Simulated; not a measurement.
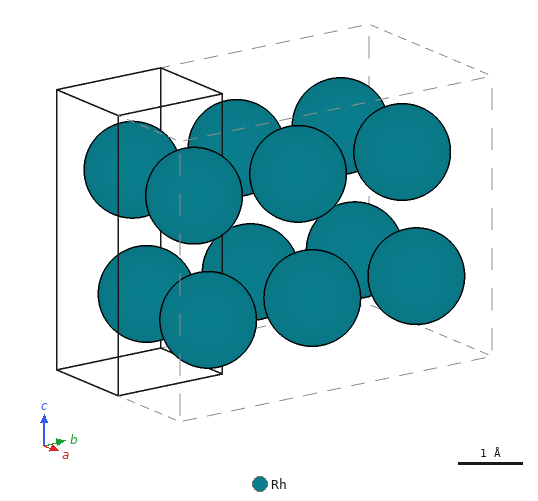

The figure gives a spheres-only picture of the atoms, viewed slightly off an axis. Shown are 2×3×1 repeats of the conventional unit cell, one of them outlined in solid lines.

Rh, space group P6_3/mmc (No. 194), a = 2.65 Å, b = 2.65 Å, c = 4.49 Å, α = 90.00°, β = 90.00°, γ = 120.00°.

Method used: DFT PBEsol, scalar-relativistic, plane waves, PAW. It ran with an energy cutoff of 420 eV, an 18×18×12 k-point grid, Gaussian smearing of 0.15 eV, no spin polarisation.

### Is it conducting or gapped at this level?

No gap: in this calculation bands cross the Fermi level.

### State the hydrostatic pressure.

The computed pressure is -1.6 GPa (stretched: it would shrink). The stress isn't hydrostatic: its largest component is 11.0 GPa in size.

It goes back to a structure listed in the Materials Project. The cell was then strained or its atoms displaced on purpose. An electronic-structure calculation with the program was run on it.

Time and hardware: the PBEsol single point behind this (2 atoms in its input) took 5.6 s on one thread of AMD EPYC 7R43 (Zen 3), with a peak memory of 0.44 GiB. The host was shared, and the program was a development build.
